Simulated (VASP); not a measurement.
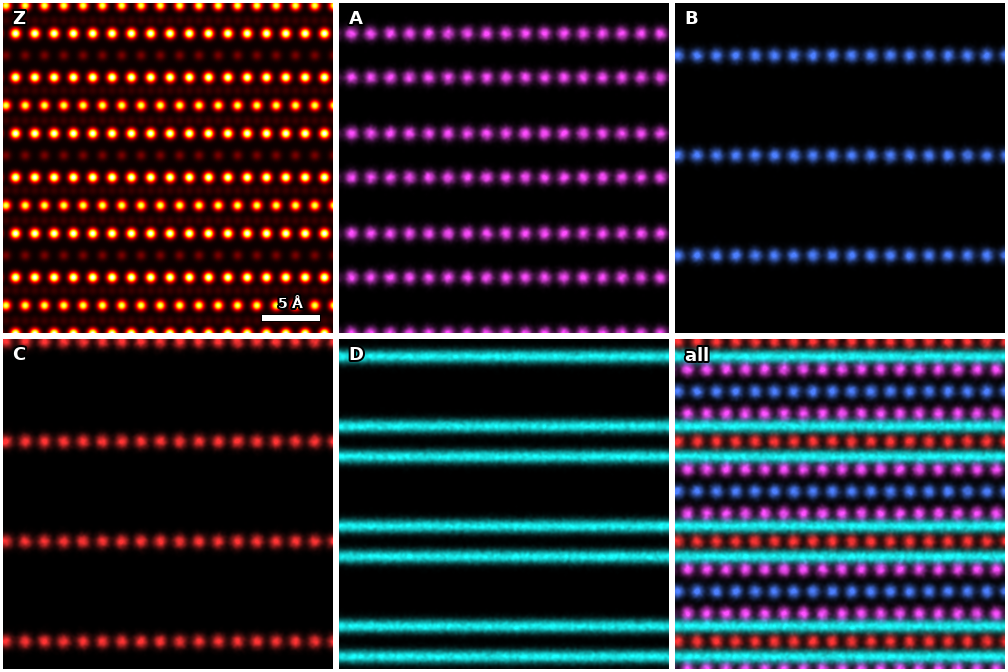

LuBi2ClO4 (P4/mmm, No. 123) along [210]. Panel Z: The image is simulated as a sum over atoms of Z^1.8, blurred by a 0.58 Å probe (no channelling). The display is stretched by a gamma of 0.65; percentages refer to the linear signal. The other panels are simulated element maps (the number of atoms of one element along the beam, blurred by 0.9 Å, with counting noise; each on its own scale, no channelling); the last overlays them. Model: an entry of the Crystallography Open Database, as set up for an electronic-structure calculation.

```
Bi Lu Cl O
1.0
     3.82320    0.00000    0.00000
     0.00000    3.82320    0.00000
     0.00000    0.00000    8.85600
Bi Lu Cl O
2 1 1 4
Direct
  0.50000 0.50000 0.28070
  0.50000 0.50000 0.71930
  0.00000 0.00000 0.00000
  0.00000 0.00000 0.50000
  0.00000 0.50000 0.15200
  0.50000 0.00000 0.15200
  0.00000 0.50000 0.84800
  0.50000 0.00000 0.84800
```

> Which element does each lettered map show?

A: Bi, B: Cl, C: Lu, D: O. The projected cell (1.71 × 8.86 Å, 90°) holds 8 columns: 4 of O, 2 of Bi, 1 of Lu and 1 of Cl. No column is shared by two of the mapped elements.

The PBEsol single point behind this (8 atoms in its input) took 1.8 min of wall time on 2 MPI ranks of Intel Xeon Platinum 8488C (Sapphire Rapids). The command was `mpirun -np 2 vasp_std > vasp.out`. The host was shared with other jobs, which can slow a run.
